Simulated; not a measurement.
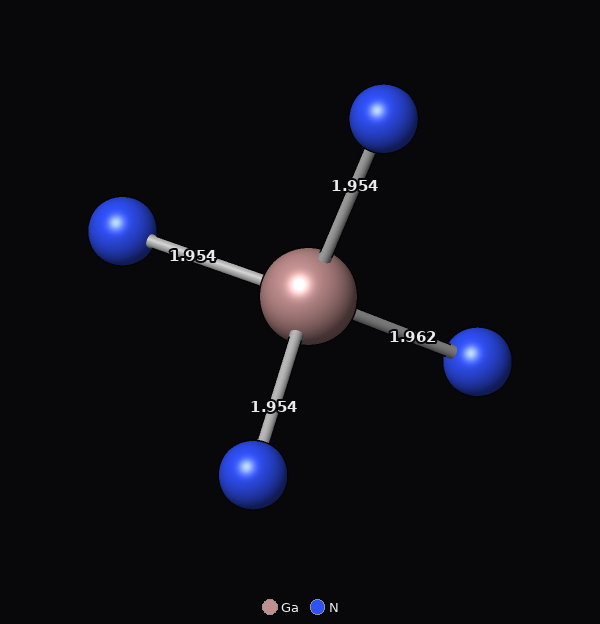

The surroundings of site Ga1 (at 0.667, 0.333, 0.499) in GaN in space group P6_3mc, with bond lengths in Å.

Origin of the cell: the geometry relaxed with DFT PBE+D3(BJ), scalar-relativistic, plane waves, PAW.

```yaml
crystal:
  lattice:
    - [3.19655, 0.00000, 0.00000]
    - [-1.59827, 2.76829, 0.00000]
    - [0.00000, 0.00000, 5.20868]
  atoms:
    - { symbol: Ga, position: [0.66667, 0.33333, 0.49919] }
    - { symbol: Ga, position: [0.33333, 0.66667, 0.99919] }
    - { symbol: N, position: [0.66667, 0.33333, 0.87581] }
    - { symbol: N, position: [0.33333, 0.66667, 0.37581] }
```

Bond valence s = exp((R0 − d)/b), R0 fitted to published crystal structures with b = 0.37 Å; R0 in Å: Ga3+–N 1.897.

Calculate the bond-valence sum of Ga1 from the bonds drawn.

Answer. 3 × 0.857 + 1 × 0.839 = 3.41 v.u., against a formal valence of 3: overbonded (bonds short for this ion) by 0.41.

And over the whole structure?

Answer.
| site | x, y, z | formal valence | bond-valence sum | difference |
| --- | --- | --- | --- | --- |
| Ga1 | 0.667, 0.333, 0.499 | +3 | 3.50 | 0.50 |
| N1 | 0.667, 0.333, 0.876 | −3 | 3.50 | 0.50 |

These sums include all anions within 5 Å. The global instability index (root mean square of the differences over all atoms) is 0.50 v.u.: above 0.2, which by the usual rule of thumb marks a strained structure, or a parameter that doesn't suit the bond. Cells relaxed with PBE tend to have slightly long bonds, which would lower such sums; a cell held at other lengths needn't follow.

Run time: the PBE+D3(BJ) cell relaxation behind this (4 atoms in its input) needed 87 s on one thread of Arm Neoverse N1, with a peak memory of 0.41 GiB. Command: `dft run input.yaml --threads 1 --pin off --max-ram 2048MiB --backend cpu --events-out ev --progress --plain --runs-dir out`. The host was shared with other jobs. The program was a development build.
